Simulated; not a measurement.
The coordinates of a crystal:

```yaml
crystal:
  lattice:
    - [4.54779, 0.00000, 0.00000]
    - [0.00000, 4.54779, 0.00000]
    - [0.00000, 0.00000, 4.54779]
  atoms:
    - { symbol: Hf, position: [0.00000, 0.00000, 0.00000] }
    - { symbol: Hf, position: [0.50000, 0.50000, 0.00000] }
    - { symbol: Hf, position: [0.50000, 0.00000, 0.50000] }
    - { symbol: N, position: [0.98372, 0.04048, 0.49452] }
    - { symbol: Hf, position: [0.00000, 0.50000, 0.50000] }
    - { symbol: N, position: [0.48372, 0.54048, 0.49452] }
    - { symbol: N, position: [0.48372, 0.04048, 0.99452] }
    - { symbol: N, position: [0.98372, 0.54048, 0.99452] }
```

What does this file describe?

Answer. This is HfN. There is no symmetry operation other than the lattice translations (P1). It is a distorted form of a face-centred cubic structure, space group Fm-3m (No. 225) within 0.45 Å: rock salt (NaCl type). Content of the cell: 4 Hf, 4 N (Z = 4).

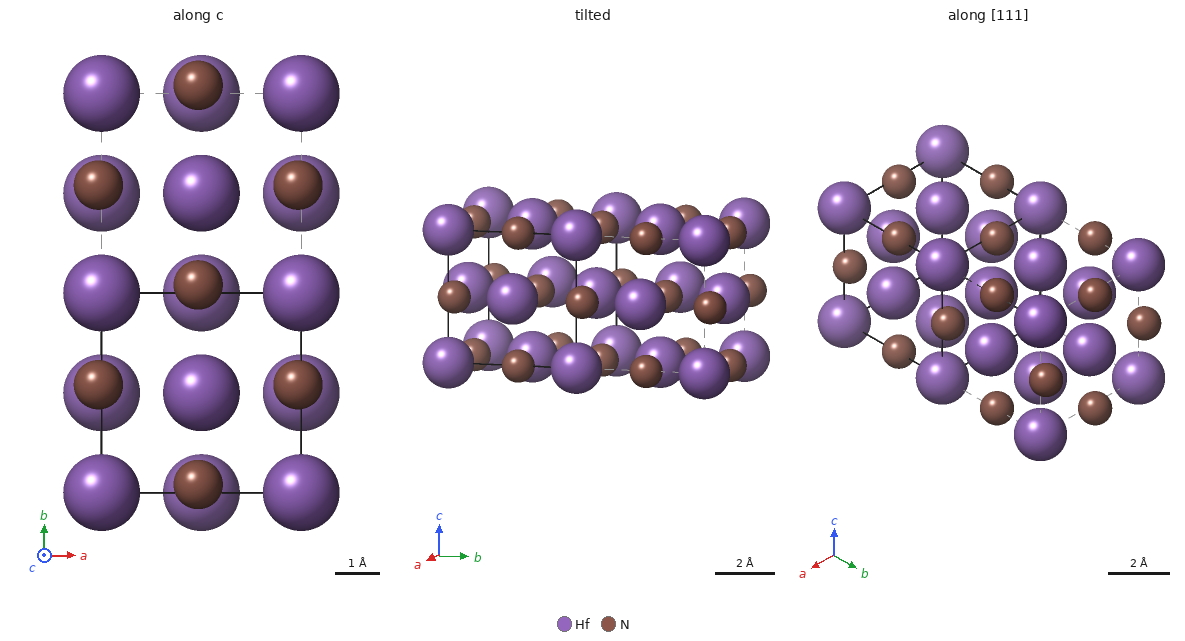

Figure: spheres-only view along the c axis, slightly off an axis and along [111]. The drawing covers 1×2×1 cells, and the solid lines enclose one drawn cell (a repeat of the simulation cell). Colours: hafnium purple, nitrogen brown.

Its origin is a structure as deposited in the Crystallography Open Database. The cell was then strained or its atoms displaced on purpose. It was run through an electronic-structure code as a DFT input.

At this level of theory the cell isn't at rest (compressed, at 5 GPa and force components up to 2.1 eV/Å), so its distances can differ from those at equilibrium, the more so the softer the solid.

The PBE single point behind this (2 atoms in its input) took 36 s of wall time on one thread of Intel Xeon Platinum 8488C (Sapphire Rapids), with a peak memory of 0.72 GiB. Command: `dft run input.yaml --threads 1 --pin off --max-ram 2560MiB --backend cpu --events-out ev --progress --plain --runs-dir out`. The host was shared, and the program was a development build.
